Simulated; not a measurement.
**Run report: C35H8, geometry relaxation (part 2 of 3)**

C35H8 (slab, 43 atoms in the cell); DFT PBE+D3(BJ), scalar-relativistic, plane waves, PAW, no spin polarisation; cutoff 420 eV, 2×2×1 k-mesh, Gaussian smearing of 0.05 eV. The structure derives from an entry of the Crystallography Open Database. The input holds or restrains some coordinates. It belongs to a series of runs on one base structure; here: 1 propane a cell, upright, over a top C site.

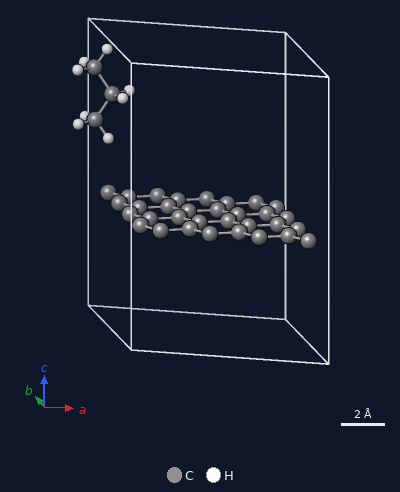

The geometry at step 3 of the log (ball-and-stick view of the cell of the calculation, with the vacuum cut short, seen slightly off an axis).

**Output, continued**
```
SCF iter   1: F=—  HF=-8915.646695 eV  |F-HF|=—  |Δ(HF+E_count)|=         —  Δρ=9.89e-3  dr2=1.00e0  ethr=6.53e-4  p=-0.016 e·Å  D=-1.53e-3 V/Å  ΔV_dip=0.03 eV  dr2_dipole=6.80e-4  V_vac-E_F(+/−)=4.31/4.28 eV  ⟨swp⟩=1.0  Hψ=1669  notcnv=0  defer=135
efield: sawtooth ramp at fractional position 0.9896 (handed on by an earlier solve), width 0.0400; the density the first Hamiltonian is built on has a dipole p = -0.016 e·Å; the dipole correction subtracts the counter field D = -1.53e-3 V/Å, which shifts the + side's vacuum level by +0.03 eV against the − side's; the planar-averaged density in the ramp window peaks in size at 9.2e-8 e/Å³
preconditioner: auto → Resta (q_TF=auto, 1.786 Å⁻¹)  ε∞=1.6  [insulator: Δε(μ)=1.967 eV  Ē_g=13.914 eV  σ=0.050 eV  W_gap=1.00  n_scr=174 (ndim 8)  ℏωp=10.4 eV  f_vac=0.761  D(μ)=0.00/eV (n_scr^D=0)  ε∞_Penn≈1.6  vacuum switching on, ρ_ref=1.4e-2 e/Å³]
SCF iter   2: F=—  HF=-8915.408660 eV  |F-HF|=—  |Δ(HF+E_count)|=   2.38e-1  Δρ=4.24e-3  dr2=1.42e-1  ethr=6.53e-4  p=-0.001 e·Å  D=-6.43e-5 V/Å  ΔV_dip=0.00 eV  dr2_dipole=1.10e-3  V_vac-E_F(+/−)=4.38/4.38 eV  ⟨swp⟩=2.0  Hψ=603  notcnv=0  defer=135
SCF iter   3: F=—  HF=-8915.391837 eV  |F-HF|=—  |Δ(HF+E_count)|=   1.68e-2  Δρ=1.05e-3  dr2=1.51e-2  ethr=9.58e-5  p=-0.080 e·Å  D=-7.67e-3 V/Å  ΔV_dip=0.17 eV  dr2_dipole=1.27e-3  V_vac-E_F(+/−)=4.42/4.25 eV  ⟨swp⟩=2.0  Hψ=569  notcnv=0  defer=138
SCF iter   4: F=—  HF=-8915.389454 eV  |F-HF|=—  |Δ(HF+E_count)|=   2.38e-3  Δρ=2.64e-4  dr2=1.01e-3  ethr=1.02e-5  p=-0.017 e·Å  D=-1.67e-3 V/Å  ΔV_dip=0.04 eV  dr2_dipole=1.34e-6  V_vac-E_F(+/−)=4.33/4.29 eV  ⟨swp⟩=2.0  Hψ=727  notcnv=0  defer=145
SCF iter   5: F=—  HF=-8915.388950 eV  |F-HF|=—  |Δ(HF+E_count)|=   5.04e-4  Δρ=9.38e-5  dr2=4.70e-4  ethr=6.82e-7  p=-0.012 e·Å  D=-1.17e-3 V/Å  ΔV_dip=0.03 eV  dr2_dipole=1.26e-7  V_vac-E_F(+/−)=4.31/4.28 eV  ⟨swp⟩=2.0  Hψ=576  notcnv=0  defer=145
SCF iter   6: F=—  HF=-8915.388862 eV  |F-HF|=—  |Δ(HF+E_count)|=   8.79e-5  Δρ=2.78e-5  dr2=1.17e-5  ethr=3.18e-7  p=-0.012 e·Å  D=-1.14e-3 V/Å  ΔV_dip=0.03 eV  dr2_dipole=6.68e-8  V_vac-E_F(+/−)=4.31/4.28 eV  ⟨swp⟩=2.0  Hψ=516  notcnv=0  defer=145
SCF iter   7: F=-8915.388864 eV  HF=-8915.388863 eV  |F-HF|=2.79e-7  |Δ(HF+E_count)|=   1.23e-6  Δρ=5.76e-6  dr2=3.58e-7  ethr=7.73e-9  p=-0.011 e·Å  D=-1.07e-3 V/Å  ΔV_dip=0.02 eV  dr2_dipole=7.34e-10  V_vac-E_F(+/−)=4.30/4.28 eV  ⟨swp⟩=24.5  Hψ=4821  notcnv=0
SCF 2 converged in 7 iterations: F = -8915.388864 eV  dr2 = 3.58e-7
relax step   2: F+E_penalty+E_count = -8915.38886358 eV  Δ(F+E_penalty+E_count) = -5.328e-2 eV  max|allowed force component| = 1.100e-1 eV/Å  Δτ_max = 0.1820 Å  (7 SCF iters, dr2 threshold 1.14e-5 eV, accepted)
SCF iter   1: F=—  HF=-8915.404108 eV  |F-HF|=—  |Δ(HF+E_count)|=         —  Δρ=1.97e-3  dr2=4.20e-2  ethr=2.36e-4  p=-0.011 e·Å  D=-1.07e-3 V/Å  ΔV_dip=0.02 eV  dr2_dipole=6.56e-4  V_vac-E_F(+/−)=4.30/4.28 eV  ⟨swp⟩=2.0  Hψ=864  notcnv=0  defer=145
efield: sawtooth ramp at fractional position 0.9896 (handed on by an earlier solve), width 0.0400; the density the first Hamiltonian is built on has a dipole p = -0.011 e·Å; the dipole correction subtracts the counter field D = -1.07e-3 V/Å, which shifts the + side's vacuum level by +0.02 eV against the − side's; the planar-averaged density in the ramp window peaks in size at 2.7e-7 e/Å³
preconditioner: auto → Resta (q_TF=auto, 1.786 Å⁻¹)  ε∞=1.6  [insulator: Δε(μ)=1.968 eV  Ē_g=13.936 eV  σ=0.050 eV  W_gap=1.00  n_scr=174 (ndim 8)  ℏωp=10.4 eV  f_vac=0.761  D(μ)=0.00/eV (n_scr^D=0)  ε∞_Penn≈1.6  vacuum switching on, ρ_ref=1.4e-2 e/Å³]
SCF iter   2: F=—  HF=-8915.393472 eV  |F-HF|=—  |Δ(HF+E_count)|=   1.06e-2  Δρ=8.31e-4  dr2=5.77e-3  ethr=2.83e-5  p=-0.052 e·Å  D=-5.05e-3 V/Å  ΔV_dip=0.11 eV  dr2_dipole=2.13e-4  V_vac-E_F(+/−)=4.36/4.25 eV  ⟨swp⟩=2.0  Hψ=793  notcnv=0  defer=145
SCF iter   3: F=—  HF=-8915.392596 eV  |F-HF|=—  |Δ(HF+E_count)|=   8.76e-4  Δρ=2.64e-4  dr2=7.91e-4  ethr=3.90e-6  p=-0.016 e·Å  D=-1.52e-3 V/Å  ΔV_dip=0.03 eV  dr2_dipole=7.14e-6  V_vac-E_F(+/−)=4.32/4.28 eV  ⟨swp⟩=2.0  Hψ=576  notcnv=0  defer=145
SCF iter   4: F=—  HF=-8915.392484 eV  |F-HF|=—  |Δ(HF+E_count)|=   1.12e-4  Δρ=4.89e-5  dr2=2.80e-5  ethr=5.34e-7  p=-0.013 e·Å  D=-1.29e-3 V/Å  ΔV_dip=0.03 eV  dr2_dipole=1.26e-6  V_vac-E_F(+/−)=4.31/4.28 eV  ⟨swp⟩=2.0  Hψ=576  notcnv=0  defer=145
SCF iter   5: F=—  HF=-8915.392032 eV  |F-HF|=—  |Δ(HF+E_count)|=   4.52e-4  Δρ=2.10e-5  dr2=2.56e-5  ethr=1.89e-8  p=-0.010 e·Å  D=-9.95e-4 V/Å  ΔV_dip=0.02 eV  dr2_dipole=2.43e-10  V_vac-E_F(+/−)=4.30/4.28 eV  ⟨swp⟩=2.0  Hψ=592  notcnv=0  defer=145
SCF iter   6: F=—  HF=-8915.392027 eV  |F-HF|=—  |Δ(HF+E_count)|=   4.79e-6  Δρ=5.61e-6  dr2=4.56e-7  ethr=1.73e-8  p=-0.010 e·Å  D=-9.52e-4 V/Å  ΔV_dip=0.02 eV  dr2_dipole=8.21e-9  V_vac-E_F(+/−)=4.30/4.28 eV  ⟨swp⟩=2.0  Hψ=516  notcnv=0  defer=145
SCF iter   7: F=-8915.392027 eV  HF=-8915.392027 eV  |F-HF|=1.79e-9  |Δ(HF+E_count)|=   8.38e-8  Δρ=1.06e-6  dr2=1.39e-8  ethr=6.76e-11  p=-0.010 e·Å  D=-9.68e-4 V/Å  ΔV_dip=0.02 eV  dr2_dipole=9.19e-12  V_vac-E_F(+/−)=4.30/4.28 eV  ⟨swp⟩=19.2  Hψ=4162  notcnv=0
SCF 3 converged in 7 iterations: F = -8915.392027 eV  dr2 = 1.39e-8
relax step   3: F+E_penalty+E_count = -8915.39202681 eV  Δ(F+E_penalty+E_count) = -3.163e-3 eV  max|allowed force component| = 1.381e-2 eV/Å  Δτ_max = 0.0349 Å  (7 SCF iters, accepted)
WARN: The output density's exchange-correlation potential varies sharply where the density is thin. Do not read a vacuum level from v_tot or v_xc, or from such a field of the output density. On a cell that repeats whose density bears no net charge and no dipole along the vacuum's axis use v_es (v_loc + v_h of the components); under efield.dipole_correction with no amplitude use v_es + v_field, which holds any external_charges[].barrier, or the levels of the report's work_function block, which leave it out; under a non-zero efield.amplitude the vacuum is tilted and has no level; on a cell that repeats and bears such a dipole with no correction it is tilted too, and efield.dipole_correction with no amplitude gives each side of its ramp a level where efield: is served; in a cell that repeats whose density bears a net charge (total_charge, or a fill off its count) it is curved and has none; of a slab under crystal.periodic whose density bears no net charge use v_es, which has a level on each side, short of where the two are joined; of another it falls or rises all the way out and has none; of a slab beside external_charges read slab_vacuum_level instead, which it has where they leave it neutral. The grid or the basis barely resolves most such structure, and the values can differ between equally converged runs; as a rule a tighter scf.convergence.dr2_threshold does not remove it. Where the density itself ripples (under the LDA too) a higher basis.ecutwfc lessens it. The files hold the spikes' plane waves up to the density's cutoff. Files: v_tot_of_output_density and the like, and their columns of v_z.tsv (output.write_potential); v_xc_of_output_density and the like, and their columns of v_comp_z.tsv (output.write_potential_components). Measured: with its Gaussian average of σ = 0.25 Å subtracted twice, the exchange-correlation potential is over 0.1 eV at 2760 of the grid points where the equally averaged density (valence and model cores) is under 1e-3 e/Å³, and 0.704 eV at the most among them, at an averaged density of 7.5e-4 e/Å³. The input density's (outcome.potential() and, of a run that writes arrays, v_tot and v_xc) is over 0.1 eV, so measured, at 2718 points of its own thin density, 0.705 eV at the most. See output.write_potential in the manual, Limitations
SCF converged after 7 iterations
Free energy (F): -8915.392027 eV
Harris-Foulkes:  -8915.392027 eV  (|F-HF|=1.79e-9)
Internal energy: -8915.392027 eV  (E = F + TS)
E sigma→0 (E₀):  -8915.392027 eV
Fermi energy:    -2.375533 eV
Dipole field:    D = -0.000970 V/Å  (p = -0.010067 e·Å, saw-weighted, corrected)
Work function:   Φ+ = 4.3019 eV   Φ− = 4.2803 eV
Levels:          The Fermi level and band energies are counted from a zero that moves with the ramp; work functions are not
--- Per-component energies (eV) ---
  E_band       = -1661.131777
  E_kinetic    = 3292.758383
  E_local      = -62620.743437  (includes V_loc(G=0)·N_el)
  E_nonlocal   = 967.995112
  E_hartree    = 29557.914251
  E_xc         = -1752.078921
  E_vxc        = -2172.555777  (∫ρ·V_xc dr)
  E_paw        = -3481.771923  (= ΣΔE_a)
  E_vpaw       = -244.009292  (= ΣTr[D̂ρ^β])
  E_aug_tail   = -0.010818  (compensation charges beyond the density's cutoff)
  E_efield     = 0.000005  (sawtooth field / dipole correction)
  E_vefield    = -0.393525  (∫n·V_field dr)
  E_ewald      = 25123.717678
  E_disp       = -3.172356  (pairwise vdW)
  E_smearing   = -0.000000  (= −TS)
  E_closure    = 0.000000  (closes the sum)
  Σ components = -8915.392027   (vs F -8915.392027, Δ=0.00e0)
--- Forces (eV/Å), atoms counted from 1 ---
  atom   1  C      0.00227874    -0.00041725    -0.03491228
  atom   2  C     -0.00023087     0.00060357     0.00725412
  atom   3  C     -0.00093869     0.00002905     0.00141811
  atom   4  C     -0.00042336    -0.00055278    -0.00150187
  atom   5  C      0.00006889     0.00013011    -0.00125263
  atom   6  C      0.00178914     0.00116024     0.00097281
  atom   7  C      0.00129400     0.00052386     0.00033122
  atom   8  C     -0.00006195    -0.00002725    -0.00220830
  atom   9  C      0.00006987     0.00012007     0.00000351
  atom  10  C     -0.00011692     0.00065642     0.00055600
  atom  11  C     -0.00030050    -0.00063663     0.00857525
  atom  12  C      0.00011336    -0.00024833    -0.00119137
  atom  13  C      0.00007862    -0.00148811     0.00134993
  atom  14  C     -0.00106253     0.00098126     0.00195986
  atom  15  C     -0.00140663     0.00076891     0.00908577
  atom  16  C      0.00102405    -0.00110694     0.00817295
  atom  17  C     -0.00125723     0.00150062    -0.00479558
  atom  18  C      0.00102789    -0.00040029    -0.01104132
  atom  19  C      0.00042085    -0.00041068    -0.00348020
  atom  20  C     -0.00024913     0.00019483     0.00154348
  atom  21  C     -0.00012654     0.00001996     0.00370007
  atom  22  C     -0.00045533    -0.00003097    -0.01051541
  atom  23  C     -0.00042221    -0.00046239    -0.00258663
  atom  24  C     -0.00013830     0.00009890    -0.00320530
  atom  25  C      0.00007860    -0.00006758     0.00128056
  atom  26  C     -0.00027575     0.00028999     0.00143871
  atom  27  C     -0.00057233    -0.00113969     0.00469686
  atom  28  C     -0.00064466     0.00012381     0.00502000
  atom  29  C      0.00029757     0.00073452     0.00354147
  atom  30  C      0.00008610     0.00005948    -0.00338297
  atom  31  C      0.00049376    -0.00055183    -0.00137114
  atom  32  C      0.00192717     0.00225181     0.00395480
  atom  33  C      0.00582647     0.00142300    -0.00622703
  atom  34  C     -0.01380637    -0.00310061     0.00187646
  atom  35  C      0.00726774     0.00147449     0.00364221
  atom  36  H     -0.00132945     0.00021256    -0.00358533
  atom  37  H      0.00054731    -0.00047047    -0.00172543
  atom  38  H      0.00028123     0.00024483    -0.00124379
  atom  39  H     -0.00750149     0.00228439     0.00681086
  atom  40  H     -0.00640919    -0.00243237     0.00608307
  atom  41  H      0.00449990    -0.00050857    -0.00375671
  atom  42  H      0.00324903     0.00033366     0.00710908
  atom  43  H      0.00500373    -0.00215651     0.00673083
  max |Σ_I F_I| component: 8.75e-4 eV/Å
--- Band table (eV) ---
  k-point 0: bands = ["-21.8690", "-20.4071", "-20.4047", "-20.4043", "-20.4041", "-20.4031", "-20.4027", "-17.5881", "-17.5869", "-17.5868", "-17.5860", "-17.5857", "-17.5851", "-17.3232", "-16.6252", "-16.6242", "-16.6241", "-15.5915", "-15.5914", "-15.5913", "-14.7532", "-12.8821", "-12.8814", "-12.8810", "-12.8808", "-12.8801", "-12.8800", "-12.3062", "-11.3102", "-11.3101", "-11.3095", "-11.3092", "-11.3090", "-11.3087", "-9.9740", "-9.7773", "-9.7771", "-9.7771", "-9.7767", "-9.7764", "-9.7760", "-9.1558", "-8.7746", "-8.7745", "-8.7743", "-8.7297", "-8.2435", "-8.2375", "-8.2355", "-8.2348", "-8.2344", "-8.1880", "-7.6829", "-7.4015", "-7.4012", "-7.4011", "-7.4006", "-7.4004", "-7.4002", "-7.1736", "-6.1503", "-6.1077", "-5.7945", "-5.3848", "-5.3847", "-5.0803", "-5.0789", "-5.0770", "-5.0756", "-5.0744", "-5.0574", "-4.7013", "-4.6995", "-4.6949", "-0.6592", "-0.6578", "-0.6570", "0.4730", "0.4761", "0.4786", "0.4796", "0.4805", "0.4810", "0.8060", "1.3525", "1.7502", "2.4165", "2.4649", "2.5408", "2.6082", "2.6841", "2.7925", "2.8632", "3.0554", "3.1395", "3.1883", "3.3008", "3.3289", "3.4937", "3.5598", "3.6542", "3.6983", "3.7813", "3.7998", "3.8766", "3.9909", "4.0774", "4.3684", "4.3715", "4.3744", "4.4085", "4.4500", "4.5472", "4.5757", "4.6076", "4.6535", "4.7457"]
  k-point 1: bands = ["-21.5009", "-21.5001", "-20.7687", "-20.7676", "-19.3271", "-19.3259", "-19.3255", "-19.3252", "-18.6181", "-18.6178", "-17.3246", "-17.2592", "-17.2585", "-17.2585", "-17.2580", "-15.6791", "-15.6781", "-14.8045", "-14.8031", "-14.7528", "-14.3640", "-14.3639", "-14.3639", "-14.3633", "-13.0568", "-13.0562", "-12.3062", "-12.0937", "-12.0933", "-11.3641", "-11.3637", "-11.3635", "-11.3632", "-9.7853", "-9.7851", "-9.7844", "-9.7843", "-9.5472", "-9.5273", "-9.1535", "-9.0159", "-9.0157", "-9.0154", "-9.0153", "-8.7727", "-8.6608", "-8.5737", "-8.5732", "-8.5482", "-8.4112", "-8.4106", "-7.6948", "-7.4951", "-7.4950", "-7.1936", "-7.0141", "-6.9976", "-6.9954", "-6.9816", "-6.7690", "-6.7682", "-6.3035", "-6.2537", "-6.1076", "-6.0893", "-6.0888", "-6.0666", "-5.7894", "-4.9041", "-4.9040", "-4.9034", "-4.8929", "-3.3622", "-3.3603", "-1.3905", "-1.3877", "-0.1073", "-0.1052", "-0.1025", "-0.1023", "1.2804", "1.3301", "1.4502", "1.4540", "1.7847", "1.9062", "2.0974", "2.1947", "2.3073", "2.3653", "2.7410", "2.8366", "2.8559", "2.8586", "2.8602", "2.8608", "2.9109", "3.0052", "3.1543", "3.2352", "3.3265", "3.3997", "3.7096", "3.9119", "3.9929", "4.0402", "4.1553", "4.2120", "4.2968", "4.3766", "4.4940", "4.5117", "4.5892", "4.7786", "4.8397", "4.8593", "4.9273"]
```

Run time: the PBE+D3(BJ) relaxation behind this (43 atoms in its input) took 31 s of wall time on 4 threads of Intel Xeon 6975P-C (Granite Rapids), with a peak memory of 4.3 GiB. Command: `dft run input.yaml --threads 4 --pin off --max-ram 10240MiB --backend cpu --events-out ev --progress --plain --runs-dir out`. The host was shared, so the time is rough. The program was a development build.
